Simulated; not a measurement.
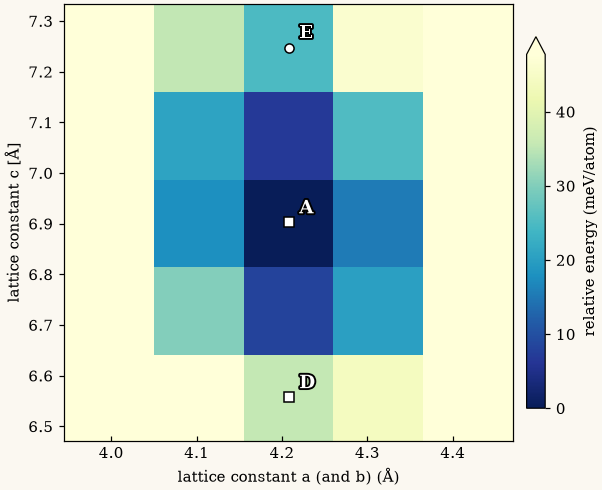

InP (P6_3mc, No. 186; 4 atoms in the cell). The energy is mapped over the lattice constants a and c of the conventional cell. Coordinates scanned: (1) lattice constant a (and b); (2) lattice constant c. Nothing is relaxed (fractional coordinates fixed). Grid: 5 × 5 points. Points are written as (first, second). All energies are given in meV/atom relative to the lowest grid point. The band gap closes in part of the range. These are results of an electronic-structure code, DFT PBE, scalar-relativistic, plane waves, PAW, not measurements. Settings: cutoff 420 eV, k-mesh 9×9×6 in the order of the run's cell vectors, gaussian smearing 0.05 eV, no spin polarisation.

Drawn: one coloured cell a grid point, one colour for all values above the top of the scale, lettered points.

**Is A the lowest point of the computed grid?**

Yes. A, at (4.208 Å, 6.902 Å), has the lowest energy of the grid.

**Rank the lettered points by energy, lowest first.**

A (0 meV/atom), E (25 meV/atom), D (35 meV/atom).

PAW datasets: the set soft_1.

Timing: the run behind this (4 atoms in its input) took 9 min (wall time) on one thread of Arm Neoverse N1. Launch command: `dft run input.yaml --threads 1 --pin off --max-ram 2048MiB --backend cpu --events-out ev --progress --plain --runs-dir out`. The host was shared with other jobs. The program was a development build.
